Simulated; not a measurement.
A series of calculations on ZrRu

## 1. Relaxation

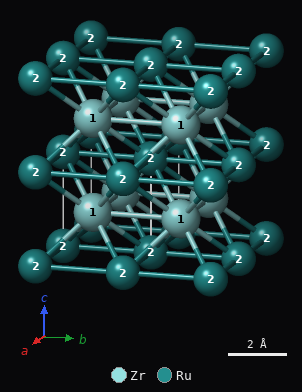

This is the input geometry for a relaxation of crystalline ZrRu (set up in P4/mmm). Style: ball-and-stick. Shown: the cell of the calculation, repeated 2 × 2 × 2 with one cell outlined, slightly off an axis.

Case: biaxial strain in the a-b plane of -3.0 %; c and atoms relaxed.

Computed with DFT PBE, scalar-relativistic, plane waves, PAW.

Input
```yaml
crystal:
  lattice:
    - [3.1720383043, 0.0, 0.0]
    - [0.0, 3.1720383043, 0.0]
    - [0.0, 0.0, 3.3290051482]
  atoms:
    - { symbol: Zr, position: [0.5, 0.5, 0.5] }
    - { symbol: Ru, position: [0.0, 0.0, 0.0] }
basis:
  ecutwfc: 420
kpoints:
  mp_grid: { grid: [14, 14, 14] }
hamiltonian:
  xc: pbe
scf:
  occupations: { method: gaussian, width: 0.1 }
output:
  forces: true
  stress: true
  eigenvalues: true
relax:
  adjacent_minimum: "off"
  f_tol: 0.008
  max_steps: 40
  cell: { stress_tol: 0.015, fix: [a, b, gamma] }
```

Launched with:
```bash
dft run input.yaml --threads 1 --pin off --max-ram 1331MiB --backend cpu --events-out ev --progress --plain --runs-dir out
```

Question: Predict the outcome.

Answer: The energy falls by 0.4 meV per atom in 2 accepted moves (4 points after the start). All forces vanish by symmetry, so only the cell relaxes. Pressure: 8.68 GPa at the start and 7.59 GPa at the end. The line search rejected the trial step at point 1 of the run, counted from 0. At 1 point the geometry stayed and the basis and grid were re-selected for the new cell (energy shift of less than 0.05 meV per atom at most each time). The atoms keep their places relative to the cell (all moves are under 0.005 Å). Cell: a = b unchanged at 3.172 Å, c 3.329 → 3.346 Å (+0.5 %). Volume +0.5 %. Among the contacts that change: Zr1–Zr1 3.329 → 3.346 Å, Zr1–Ru2 2.793 → 2.798 Å. The space group stays P4/mmm (No. 123).

Step by step:

| step | E − E(0), meV/atom | pressure, GPa | volume, Å³/atom | note |
| --- | --- | --- | --- | --- |
| 0 | 0.00 | 8.68 | 16.748 |  |
| 1 | 0.98 | 5.72 | 16.991 | rejected |
| 2 | -0.40 | 7.54 | 16.839 |  |
| 3 | -0.40 | 7.60 | 16.835 |  |
| 4 | -0.43 | 7.59 | 16.835 | same geometry, new basis |

## 2. Relaxation

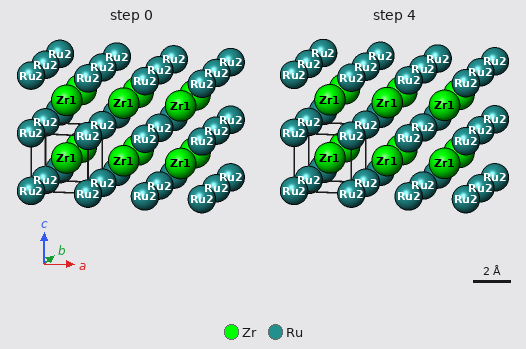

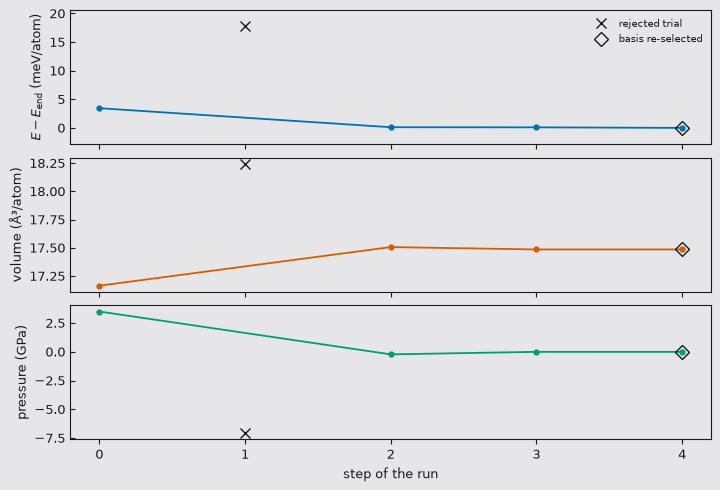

First and last geometry of a relaxation of crystalline ZrRu (set up in Pm-3m), with the history of the run. The picture is a spheres-only view of the cell of the calculation, repeated 3 × 2 × 2 with one cell outlined, seen slightly off an axis.

Level of theory: DFT PBE, scalar-relativistic, plane waves, PAW.

Input file:
```yaml
crystal:
  lattice:
    - [3.25, 0.0, 0.0]
    - [0.0, 3.25, 0.0]
    - [0.0, 0.0, 3.25]
  atoms:
    - { symbol: Zr, position: [0.5, 0.5, 0.5] }
    - { symbol: Ru, position: [0.0, 0.0, 0.0] }
basis:
  ecutwfc: 420
kpoints:
  mp_grid: { grid: [14, 14, 14] }
hamiltonian:
  xc: pbe
scf:
  occupations: { method: gaussian, width: 0.1 }
output:
  forces: true
  stress: true
  eigenvalues: true
relax:
  adjacent_minimum: "off"
  f_tol: 0.005
  max_steps: 80
  cell: { stress_tol: 0.05 }
```

Run as
```bash
dft run input.yaml --threads 1 --pin off --max-ram 1331MiB --backend cpu --events-out ev --progress --plain --runs-dir out
```

### What do the curves and the structures tell?

It converged. The energy falls by 3.4 meV per atom in 2 accepted moves (4 points after the start). All forces vanish by symmetry, so only the cell relaxes. Pressure: 3.50 GPa at the start and −0.01 GPa at the end. The line search rejected the trial step at point 1 of the run, counted from 0. The SCF was repeated once at an unchanged geometry on a basis and grid sized afresh for the cell, which shifted the energy by 0.1 meV per atom at most. No atom moves by more than 0.005 Å relative to the cell. Cell: a = b = c 3.250 → 3.270 Å (+0.6 %). Volume +1.9 %. Some distances before and after: Zr1–Zr1 3.250 → 3.270 Å, Zr1–Ru2 2.815 → 2.832 Å.

```json
{"step": "0", "E − E(0), meV/atom": "0.00", "pressure, GPa": "3.50", "volume, Å³/atom": "17.164", "note": ""}
{"step": "1", "E − E(0), meV/atom": "14.31", "pressure, GPa": "-7.09", "volume, Å³/atom": "18.244", "note": "rejected"}
{"step": "2", "E − E(0), meV/atom": "-3.32", "pressure, GPa": "-0.23", "volume, Å³/atom": "17.506", "note": ""}
{"step": "3", "E − E(0), meV/atom": "-3.35", "pressure, GPa": "-0.01", "volume, Å³/atom": "17.485", "note": ""}
{"step": "4", "E − E(0), meV/atom": "-3.44", "pressure, GPa": "-0.01", "volume, Å³/atom": "17.485", "note": "same geometry, new basis"}
```

## 3. A change

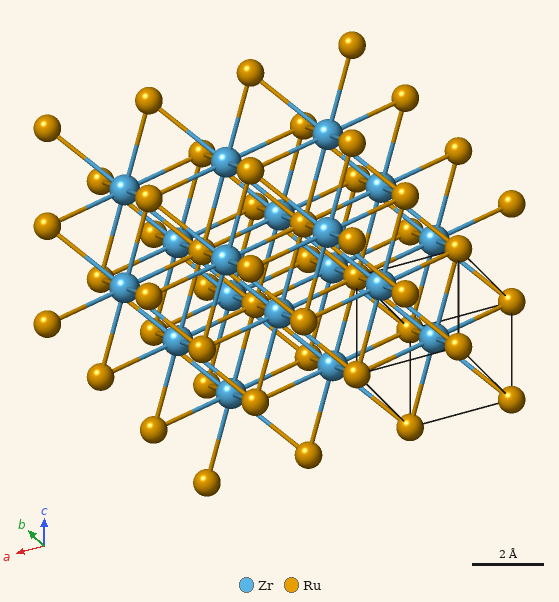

This is solid ZrRu (set up in Pm-3m). Style: ball-and-stick. Shown: the cell of the calculation, repeated 3 × 3 × 2 with one cell outlined, from a free direction.

Method: DFT PBE, scalar-relativistic, plane waves, PAW. Settings: plane-wave cutoff 420 eV; k-point mesh 14 × 14 × 14; occupations gaussian; smearing width 0.1 eV; no spin polarisation.

Change: The crystal is put under a hydrostatic pressure of 90 GPa. Cell and atoms are relaxed at that pressure.

> What is the effect?

It costs 945 meV per atom. Pressure: 0.0 GPa before, 90.0 GPa after. The volume changes by −24.4 %, with a = b = c 3.270 → 2.980 Å (−8.9 %). The atoms keep their places relative to the cell (all moves are under 0.005 Å). Some distances before and after: Ru–Zr 2.832 → 2.580 Å.

The changed structure in the same view:

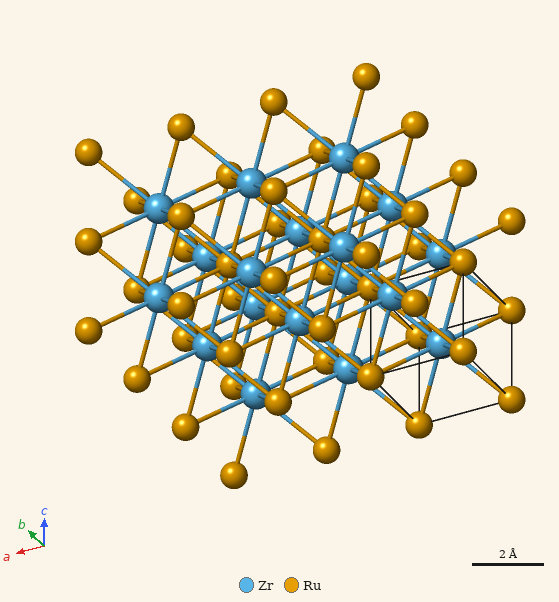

## 4. A change

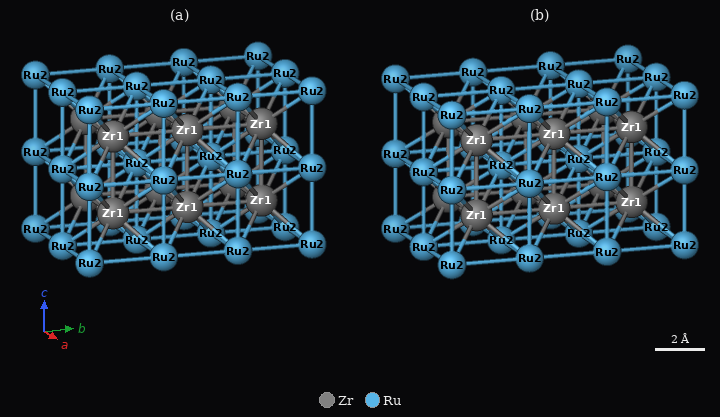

Left: solid ZrRu (set up in Pm-3m). Right: the same structure after one change, at the same scale. A ball-and-stick model of the cell of the calculation, repeated 2 × 3 × 2 with one cell outlined, seen slightly off an axis.

All numbers below come from an electronic-structure code, DFT PBE, scalar-relativistic, plane waves, PAW. (plane-wave cutoff 420 eV; k-point mesh 14 × 14 × 14; occupations gaussian; smearing width 0.1 eV; no spin polarisation)

> What distinguishes the right structure from the left one?

Biaxial strain in the a–b plane, +4.5 %, is applied. The c axis and the atoms are relaxed.

> And its effect?

Cell: a = b 3.270 → 3.417 Å (+4.5 %), c 3.270 → 3.189 Å (−2.5 %). Volume +6.5 %. The atoms keep their places relative to the cell (all moves are under 0.005 Å). Near-neighbour distances before and after: Zr–Zr 3.270 → 3.189 to 3.417 Å, Ru–Ru 3.270 → 3.189 to 3.417 Å, Ru–Zr 2.832 → 2.895 Å. The space group (tolerance 0.01 Å) goes from Pm-3m (No. 221) to P4/mmm (No. 123). Energy change: +77.2 meV per atom. The pressure goes from 0.0 to −9.8 GPa. The principal stresses (compression positive) are 0.0 GPa along c and −14.7 GPa across it.

## 5. Series

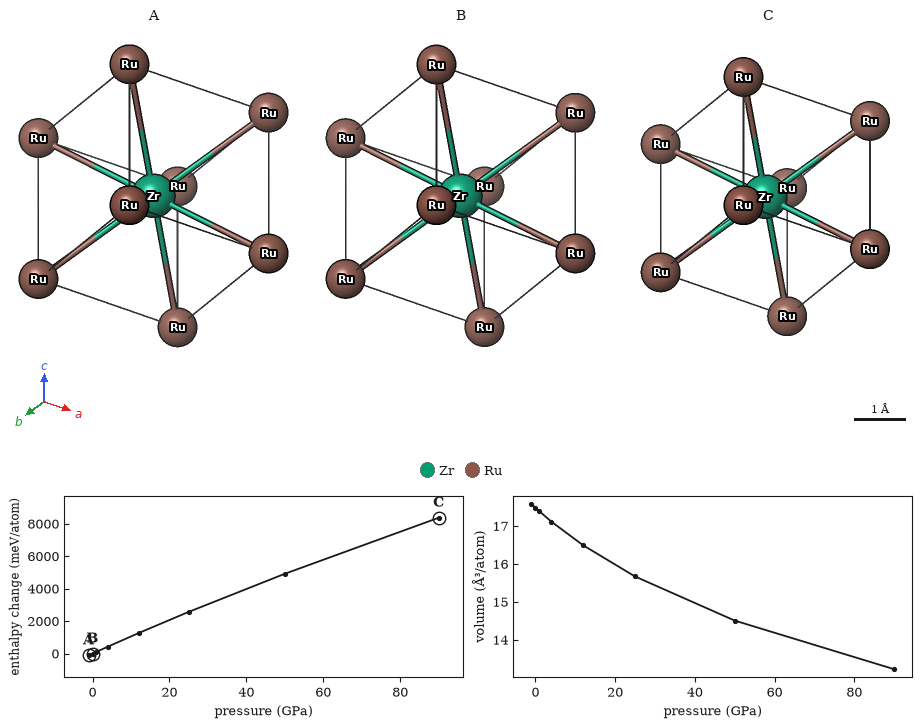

Members of a series of calculations on solid ZrRu (set up in Pm-3m), marked on the first curve. The picture is a ball-and-stick view of the cell of the calculation, seen from a free direction.

These are results of DFT PBE, scalar-relativistic, plane waves, PAW, not measurements. Settings: plane-wave cutoff 420 eV; k-point mesh 14 × 14 × 14; occupations gaussian; smearing width 0.1 eV; no spin polarisation.

### Describe the series.

The structure is relaxed at several pressures. A (pressure −1.0 GPa): enthalpy change −109 meV/atom, volume 17.58 Å³ per atom. B (pressure 0.0 GPa): enthalpy change 0.0 meV/atom, volume 17.49 Å³ per atom. C (pressure 90.0 GPa): enthalpy change 8375 meV/atom, volume 13.23 Å³ per atom. The rest compares A with C. Cell: a = b = c 3.276 → 2.980 Å (−9.1 %). Volume −24.8 %. Some distances before and after: Ru–Zr 2.837 → 2.580 Å.

Run times: 11 of the runs behind this (inputs of 2 atoms) took 6.4 to 59 s of wall time each (median 19 s), on one thread of Intel Xeon 6975P-C (Granite Rapids), where recorded. Of these: PBE single point, 6.4 s; PBE cell relaxation (3 runs), 13 to 59 s each. This isn't a like-for-like benchmark. Some hosts were shared with other jobs. The program was a development build.
